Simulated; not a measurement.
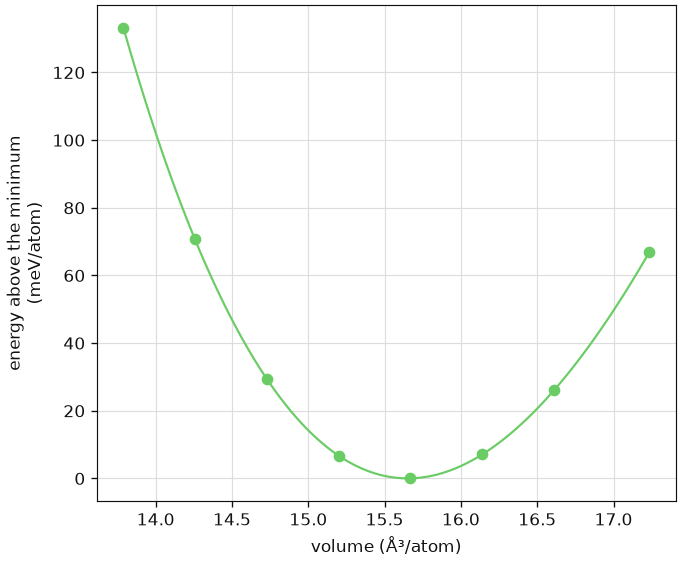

The plot gives the computed energy above the minimum against volume for HfV₂, space group Fd-3m (No. 227).

The given structure:
```yaml
crystal:
  lattice:
    - [0.00000, 3.60894, 3.60894]
    - [3.60894, 0.00000, 3.60894]
    - [3.60894, 3.60894, 0.00000]
  atoms:
    - { symbol: Hf, position: [0.50000, 0.50000, 0.50000] }
    - { symbol: Hf, position: [0.75000, 0.75000, 0.75000] }
    - { symbol: V, position: [0.12500, 0.12500, 0.12500] }
    - { symbol: V, position: [0.62500, 0.12500, 0.12500] }
    - { symbol: V, position: [0.12500, 0.12500, 0.62500] }
    - { symbol: V, position: [0.12500, 0.62500, 0.12500] }
```

Computed with an electronic-structure code: third-order Birch-Murnaghan fit to density functional energies at scaled volumes of the given relaxed cell, shape and atoms relaxed at each volume (as far as symmetry leaves them free); energies count from the fitted minimum; plane waves with PAW datasets, Γ-centred k mesh. Level: PBEsol, no spin polarisation.

wave cutoff 420 eV; k mesh 8×8×8; occupations Gaussian; smearing width 0.1 eV.

From this curve and the settings, what does the calculation give for the pressure at the same points?

The pressure falls from 25.38 GPa at volume 13.788 Å³/atom to −12.33 GPa at 17.235 Å³/atom, and changes sign near 15.67 Å³/atom.

```json
{"volume (Å³/atom)": "13.788", "pressure (GPa)": "25.38"}
{"volume (Å³/atom)": "14.258", "pressure (GPa)": "17.62"}
{"volume (Å³/atom)": "14.728", "pressure (GPa)": "10.87"}
{"volume (Å³/atom)": "15.198", "pressure (GPa)": "5.04"}
{"volume (Å³/atom)": "15.668", "pressure (GPa)": "0.00"}
{"volume (Å³/atom)": "16.138", "pressure (GPa)": "-4.34"}
{"volume (Å³/atom)": "16.608", "pressure (GPa)": "-8.09"}
{"volume (Å³/atom)": "17.235", "pressure (GPa)": "-12.33"}
```

Note: no spin polarisation, a magnetic state may lie lower.

Wall times with 6 atoms in the input, where recorded: PBEsol single point (7 runs), 9.8 to 14 s each; PBEsol cell relaxation, 50 s. They ran on one thread of Arm Neoverse V1. Launch command: `dft run input.yaml --threads 1 --pin off --max-ram 2560MiB --backend cpu --events-out ev --progress --plain --runs-dir out`. This isn't a like-for-like benchmark. The hosts were shared, and the program was a development build.
